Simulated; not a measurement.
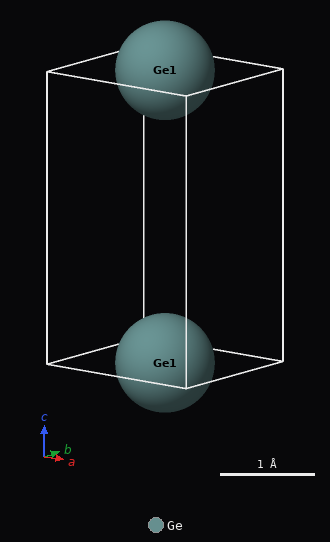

**Figure 1.** The structure (ball-and-stick view of the cell of the calculation, seen slightly off an axis; atoms are numbered from 1 in the order of the input). Near neighbours in the crystal (not all of them lie inside the picture): Ge has 6 Ge at 2.53 to 2.63 Å.

**What a change does: single-point calculation on Ge**

System: Ge (1 atom in the cell).
Method of run A: DFT PBEsol, scalar-relativistic, plane waves, PAW, no spin polarisation.

The structure derives from a Materials Project entry. Text and figures count atoms from 1; the logs count them from 0 in places.

### Input file, run A
```yaml
crystal:
  lattice:
    - [1.2668266728, -2.3085190315, 0.0]
    - [1.2668266728, 2.3085190315, 0.0]
    - [0.0, 0.0, 3.1478546084]
  atoms:
    - { symbol: Ge, position: [0.5, 0.5, 0.0] }
basis:
  ecutwfc: 420
kpoints:
  mp_grid: { grid: [28, 28, 26] }
hamiltonian:
  xc: pbesol
scf:
  occupations: { method: gaussian, width: 0.15 }
output:
  forces: true
  stress: true
  eigenvalues: true
```

Launched with:
```bash
dft run input.yaml --threads 1 --pin off --max-ram 2560MiB --backend cpu --events-out ev --progress --plain --runs-dir out
```

Hardware: 1 thread of Arm Neoverse V2, 112 GiB of memory available, shared host.

### Output, shortened to warnings, some set-up lines, iterations and results (run A)
```
Basis set: ecut = 420 eV, 373 PW (Γ), exchange–correlation on 36×36×48 points (8 copies of the dense FFT grid, shifted against one another)
Symmetry: 8 space group operations
k-points: 2954 of 20384
Initial density: superposition of atomic densities (neutral atoms: chi_scale 0, normalization atom), corrected by the library's trained network
[...]
SCF iter   1: F=—  HF=-4252.926623 eV  |F-HF|=—  |Δ(HF+E_count)|=         —  Δρ=1.84e-3  dr2=7.36e-4  ethr=1.77e-3  ⟨swp⟩=5.0  Hψ=175763  notcnv=0
SCF iter   2: F=—  HF=-4252.926265 eV  |F-HF|=—  |Δ(HF+E_count)|=   3.59e-4  Δρ=1.10e-3  dr2=2.85e-4  ethr=5.26e-6  ⟨swp⟩=2.3  Hψ=75183  notcnv=0
SCF iter   3: F=—  HF=-4252.926230 eV  |F-HF|=—  |Δ(HF+E_count)|=   3.50e-5  Δρ=2.42e-4  dr2=8.75e-6  ethr=2.04e-6  ⟨swp⟩=2.3  Hψ=43358  notcnv=0
SCF iter   4: F=—  HF=-4252.926215 eV  |F-HF|=—  |Δ(HF+E_count)|=   1.43e-5  Δρ=9.60e-5  dr2=7.91e-7  ethr=6.25e-8  ⟨swp⟩=2.1  Hψ=48859  notcnv=0
SCF iter   5: F=—  HF=-4252.926215 eV  |F-HF|=—  |Δ(HF+E_count)|=   6.92e-7  Δρ=3.04e-5  dr2=1.40e-7  ethr=5.65e-9  ⟨swp⟩=2.0  Hψ=52954  notcnv=0
SCF iter   6: F=-4252.926215 eV  HF=-4252.926215 eV  |F-HF|=3.38e-8  |Δ(HF+E_count)|=   7.31e-8  Δρ=1.34e-5  dr2=2.12e-8  ethr=7.14e-10  ⟨swp⟩=4.3  Hψ=95692  notcnv=0
SCF 1 converged in 6 iterations: F = -4252.926215 eV  dr2 = 2.12e-8
SCF converged after 6 iterations
Free energy (F): -4252.926215 eV
Harris-Foulkes:  -4252.926215 eV  (|F-HF|=3.38e-8)
Internal energy: -4252.921113 eV  (E = F + TS)
E sigma→0 (E₀):  -4252.923664 eV
Entropy (-TS):   -0.005102 eV (-5.102 meV/atom)
Fermi energy:    11.235042 eV
--- Per-component energies (eV) ---
  E_band       = -113.628634
  E_kinetic    = 112.389588
  E_local      = -2211.637605  (includes V_loc(G=0)·N_el)
  E_nonlocal   = 418.091700
  E_hartree    = 970.840810
  E_xc         = -75.870275
  E_vxc        = -65.806318  (∫ρ·V_xc dr)
  E_paw        = -1976.468912  (= ΣΔE_a)
  E_vpaw       = -308.342616  (= ΣTr[D̂ρ^β])
  E_aug_tail   = 0.000255  (compensation charges beyond the density's cutoff)
  E_ewald      = -1491.184610
  E_core_change = 0.917936  (= ΣΔE_core)
  E_smearing   = -0.005102  (= −TS)
  E_closure    = 0.000000  (closes the sum)
  Σ components = -4252.926215   (vs F -4252.926215, Δ=0.00e0)
--- Forces (eV/Å), atoms counted from 1 ---
  atom   1  Ge     0.00000000     0.00000000     0.00000000
  max |Σ_I F_I| component: 0.00e0 eV/Å
--- Stress (GPa, compression-positive) ---
       24.087617       0.000000       0.000000
        0.000000      19.685487       0.000000
        0.000000       0.000000     -11.979125
  P = ⅓ Tr σ = 10.5980 GPa (105.980 kbar)
```

The input of run B differs as follows (lines with − go, lines with + come):
```diff
-  mp_grid: { grid: [28, 28, 26] }
+  mp_grid: { grid: [28, 27, 27] }
+  max_iter: 100
```

What does this change do to the results?

The free energy of run B is 0.21 meV per atom higher, which comes mainly from the change of mesh; a solver setting shouldn't move a converged energy. The number of SCF iterations is the same. The irreducible k-points go from 2954 to 5306. On the same kind of shared host run B took about 1.8 times as long.

### Output, shortened to warnings, some set-up lines, iterations and results (run B)
```
Warning: crystal.symmetry: narrowed to the stabiliser of the k-point mesh — unitary ops 8 → 4; excluded 4 operations that carry a point of the 28×27×27 mesh (shift [0, 0, 0]) off the mesh (the run samples exactly the mesh kpoints.mp_grid names, as under crystal.symmetry.detect: false, and its converged state has the mesh's symmetry, not the crystal's; ε∞, the Born charges and the force constants …
Basis set: ecut = 420 eV, 373 PW (Γ), exchange–correlation on 36×36×48 points (8 copies of the dense FFT grid, shifted against one another)
Symmetry: 4 space group operations
k-points: 5306 of 20412
Initial density: superposition of atomic densities (neutral atoms: chi_scale 0, normalization atom), corrected by the library's trained network
[...]
SCF iter   1: F=—  HF=-4252.926417 eV  |F-HF|=—  |Δ(HF+E_count)|=         —  Δρ=1.84e-3  dr2=7.50e-4  ethr=1.77e-3  ⟨swp⟩=5.0  Hψ=315636  notcnv=0
SCF iter   2: F=—  HF=-4252.926054 eV  |F-HF|=—  |Δ(HF+E_count)|=   3.62e-4  Δρ=1.10e-3  dr2=2.90e-4  ethr=5.35e-6  ⟨swp⟩=2.3  Hψ=134953  notcnv=0
SCF iter   3: F=—  HF=-4252.926018 eV  |F-HF|=—  |Δ(HF+E_count)|=   3.68e-5  Δρ=2.43e-4  dr2=8.71e-6  ethr=2.07e-6  ⟨swp⟩=2.3  Hψ=77836  notcnv=0
SCF iter   4: F=—  HF=-4252.926003 eV  |F-HF|=—  |Δ(HF+E_count)|=   1.42e-5  Δρ=9.59e-5  dr2=7.91e-7  ethr=6.22e-8  ⟨swp⟩=2.1  Hψ=87380  notcnv=0
SCF iter   5: F=—  HF=-4252.926003 eV  |F-HF|=—  |Δ(HF+E_count)|=   6.58e-7  Δρ=3.24e-5  dr2=1.55e-7  ethr=5.65e-9  ⟨swp⟩=2.0  Hψ=95045  notcnv=0
SCF iter   6: F=-4252.926003 eV  HF=-4252.926003 eV  |F-HF|=3.79e-8  |Δ(HF+E_count)|=   8.45e-8  Δρ=1.42e-5  dr2=2.37e-8  ethr=7.14e-10  ⟨swp⟩=4.3  Hψ=173186  notcnv=0
SCF 1 converged in 6 iterations: F = -4252.926003 eV  dr2 = 2.37e-8
SCF converged after 6 iterations
Free energy (F): -4252.926003 eV
Harris-Foulkes:  -4252.926003 eV  (|F-HF|=3.79e-8)
Internal energy: -4252.920536 eV  (E = F + TS)
E sigma→0 (E₀):  -4252.923269 eV
Entropy (-TS):   -0.005467 eV (-5.467 meV/atom)
Fermi energy:    11.237527 eV
--- Per-component energies (eV) ---
  E_band       = -113.635406
  E_kinetic    = 112.388603
  E_local      = -2211.631666  (includes V_loc(G=0)·N_el)
  E_nonlocal   = 418.093763
  E_hartree    = 970.836262
  E_xc         = -75.869067
  E_vxc        = -65.804908  (∫ρ·V_xc dr)
  E_paw        = -1976.472012  (= ΣΔE_a)
  E_vpaw       = -308.348414  (= ΣTr[D̂ρ^β])
  E_aug_tail   = 0.000255  (compensation charges beyond the density's cutoff)
  E_ewald      = -1491.184610
  E_core_change = 0.917936  (= ΣΔE_core)
  E_smearing   = -0.005467  (= −TS)
  E_closure    = 0.000000  (closes the sum)
  Σ components = -4252.926003   (vs F -4252.926003, Δ=0.00e0)
--- Forces (eV/Å), atoms counted from 1 ---
  atom   1  Ge     0.00000000     0.00000000     0.00000000
  max |Σ_I F_I| component: 0.00e0 eV/Å
--- Stress (GPa, compression-positive) ---
       23.498499       0.213737       0.000000
        0.213737      20.194631       0.000000
        0.000000       0.000000     -11.941454
  P = ⅓ Tr σ = 10.5839 GPa (105.839 kbar)
```

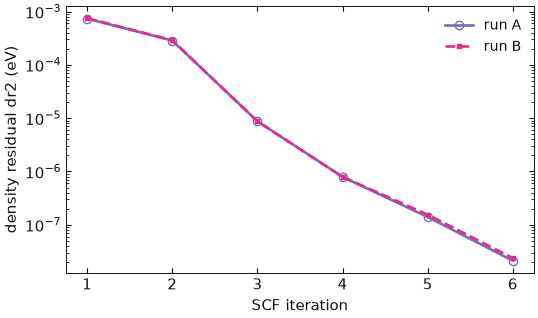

**Figure 2.** Convergence of the two runs: density residual dr2 against the SCF iteration. Run A takes 6 iterations in all, and run B takes 6.

### The two runs side by side

```csv
quantity,run A,run B
outcome,converged,converged
free energy per atom (eV),−4252.9262,−4252.9260
"energy per atom, smearing taken to zero (eV)",−4252.9237,−4252.9233
gap on the mesh (eV),0.00,0.00
pressure (GPa),10.60,10.58
largest force (eV/Å),0.000,0.000
SCF iterations,6,6
irreducible k-points,2954,5306
plane waves at Γ,373,373
wall time (shared host),27 s,49 s
```

For run B: The input was spoiled on purpose: a mesh that breaks the symmetry (`kpoints.mp_grid.grid`). It hardly changed the energy here: the run converged to that of the sound run within 1 meV per atom. Warnings: the k-point mesh lowers the symmetry that the run can use.
